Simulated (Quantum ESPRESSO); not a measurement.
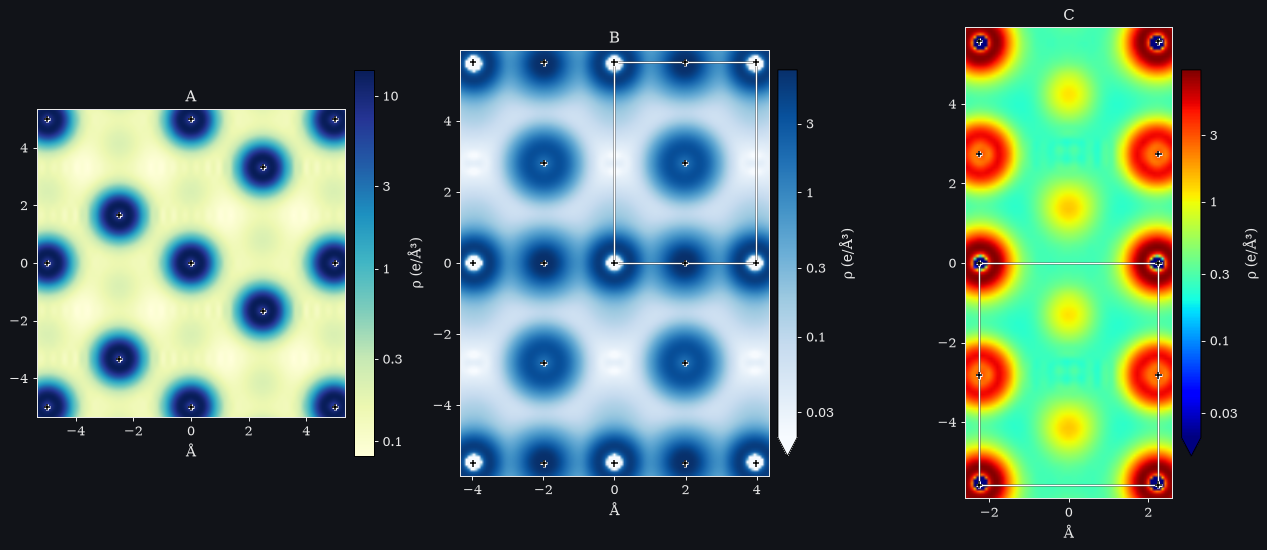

The valence pseudo-density of 3 systems, each on a plane through atoms (crosses mark nuclei in the plane).

The calculation used Kohn-Sham DFT of a periodic cell, PBEsol, GBRV 1.5 PBEsol (Quantum ESPRESSO).

System 1: NbRh, the (011) plane of the conventional cell. Space group Pmma; not relaxed (largest force 0.7 eV/Å).

```
Rh Nb
1.0
     4.51000    0.00000    0.00000
     0.00000    2.81300    0.00000
     0.00000    0.00000    4.80800
Rh Nb
2 2
Direct
  0.75000 0.50000 0.32800
  0.25000 0.50000 0.67200
  0.75000 0.00000 0.81800
  0.25000 0.00000 0.18200
```

System 2: KTaO3, the (11̄0) plane of the conventional cell. Space group Pm-3m.

```
Ta K O
1.0
     3.98830    0.00000    0.00000
     0.00000    3.98830    0.00000
     0.00000    0.00000    3.98830
Ta K O
1 1 3
Direct
  0.00000 0.00000 0.00000
  0.50000 0.50000 0.50000
  0.00000 0.00000 0.50000
  0.00000 0.50000 0.00000
  0.50000 0.00000 0.00000
```

System 3: Ag, the (110) plane of the conventional cell. Space group P6₃/mmc; computed pressure about −7 GPa in this cell.

```
CELL_PARAMETERS angstrom
2.88620 0.00000 0.00000
-1.44310 2.49952 0.00000
0.00000 0.00000 10.00000
ATOMIC_POSITIONS crystal
Ag 0.00000 0.00000 0.50000
Ag 0.00000 0.00000 0.00000
Ag 0.66667 0.33333 0.75000
Ag 0.33333 0.66667 0.25000
```

Q: Match each panel to its system.

A: Panel A is system 3, Ag: the plane holds Ag. Ag–Ag (3.00 Å): ρ is about 0.18 e/Å³ halfway. Panel B is system 2, KTaO3: the plane holds Ta, K and O. Ta–O (1.99 Å): ρ at the midpoint is about 0.84 e/Å³. Panel C is system 1, NbRh: the plane holds Rh and Nb. Nb–Rh (2.74 Å): ρ at the midpoint is about 0.34 e/Å³.

Cost: 3 timed runs behind this (PBEsol single point; inputs of 4 to 5 atoms) took 30 to 57 s of wall time each, on 2 MPI ranks of Intel Xeon 6975P-C (Granite Rapids) or Intel Xeon Platinum 8488C (Sapphire Rapids). The hosts were shared with other jobs. Quantum ESPRESSO was version 7.5.
